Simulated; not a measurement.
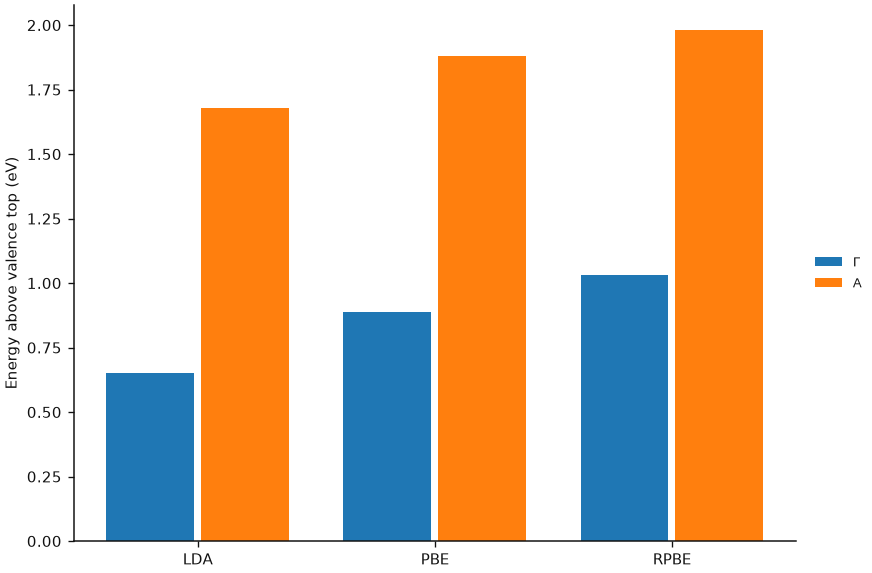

Lowest conduction level at each named k point, counted from the valence-band top at Γ, by several methods on one cell of wurtzite InP, space group P6_3mc, 4 atoms in the cell, volume scaled by a factor 0.96; a = 4.112 Å, c = 6.748 Å (hexagonal axes). All runs are without spin-orbit coupling and carry no moments. The cell is at 5 GPa in PBE.

```csv
method,program,Γ (eV),A (eV)
LDA,unnamed code,0.65,1.68
PBE,unnamed code,0.89,1.88
RPBE,unnamed code,1.03,1.98
```

One method is left out: r2SCAN. Predict its row. It was run as: r2SCAN, built-in PAW, 7×7×4 k mesh, 500 eV cutoff, Fermi-Dirac smearing of 0.05 eV.

A meta-GGA of this kind opens the gap over the LDA and GGA values shown, the highest of which is 1.03 eV (RPBE) at Γ. r2SCAN gives 1.35 eV at Γ and 2.26 eV at A, which is +0.46 eV from PBE at Γ.

Does r2SCAN shift these levels rigidly from PBE?

The shifts are +0.46 eV at Γ and +0.38 eV at A: a spread of 0.07 eV on a mean of 0.43 eV, so one shift describes them only roughly.

How do the methods rank at Γ?

From low to high: LDA 0.65, PBE 0.89, RPBE 1.03, r2SCAN 1.35 eV.

Settings. LDA: built-in PAW, 7×7×4 k mesh, 420 eV cutoff, Fermi-Dirac smearing of 0.05 eV. PBE: built-in PAW, 7×7×4 k mesh, 420 eV cutoff, Fermi-Dirac smearing of 0.05 eV. RPBE: built-in PAW, 7×7×4 k mesh, 420 eV cutoff, Fermi-Dirac smearing of 0.05 eV.

These are four of the 6 methods that were run on this cell. Runs that lie over 0.07 eV from the median of the programs for their method weren't drawn. Spin-orbit coupling is left out, which matters for In. LDA, GGA and most meta-GGA functionals understate gaps. The usual form of InP is zincblende. LDA, RPBE and r2SCAN: the PAW data sets were made with another functional.

Wall times with 4 atoms in the input: RPBE single point, 2.5 s on 2 threads; LDA single point, 3.3 s on one thread; PBE single point, 7 s on one thread; r2SCAN single point, 8.4 s on one thread. They ran on Arm Neoverse V1 or Intel Xeon at 2.3 GHz. Launch command of the longest: `dft run input.yaml --threads 1 --pin off --max-ram 3584MiB --backend cpu --events-out ev --progress --plain --runs-dir out`. This isn't a like-for-like benchmark. The hosts were shared with other jobs. The program was a development build.
